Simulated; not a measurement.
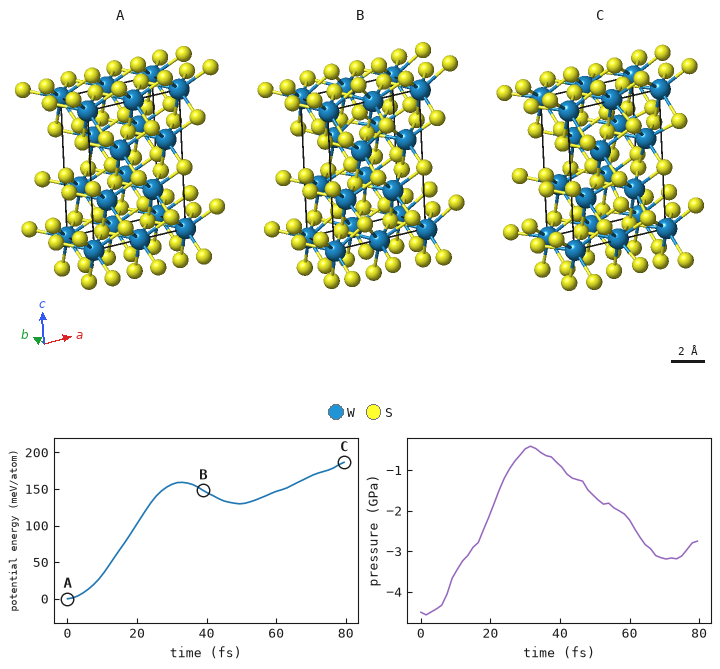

A Born-Oppenheimer molecular dynamics run of an 18-atom cell of WS₂ (set up in R3m), 80 fs long. Frames (A at 0 fs, B at 39 fs, C at 80 fs) and the history of the run. The picture is a ball-and-stick view of the simulation cell, seen slightly off an axis. Bonds to atoms that aren't drawn are left out.

Theory: DFT PBE+D3(BJ), scalar-relativistic, plane waves, PAW. Run with plane-wave cutoff 420 eV; k-point mesh 2 × 2 × 2; Fermi-Dirac smearing 0.103 eV; volume 1.04 times that of the reference cell; Langevin thermostat (NVT); set temperature 1200 K; time step 1.5 fs; friction 0.02 per fs.

Q: Describe the run.

A: The mean temperature in the second half is 1254 K (standard deviation 199 K). The potential energy still changes at the end, so equilibrium isn't shown. The potential energy in the second half lies on average 152 meV per atom above the first frame. The mean pressure there is −2.2 GPa. In the second half of the run the atoms are, in the root-mean-square, this far from where they began (common drift taken out): S 0.20 Å, W 0.13 Å. The run lasts only 80 fs, too short to tell vibration from diffusion.

The run took about 5 core-minutes on a shared host.
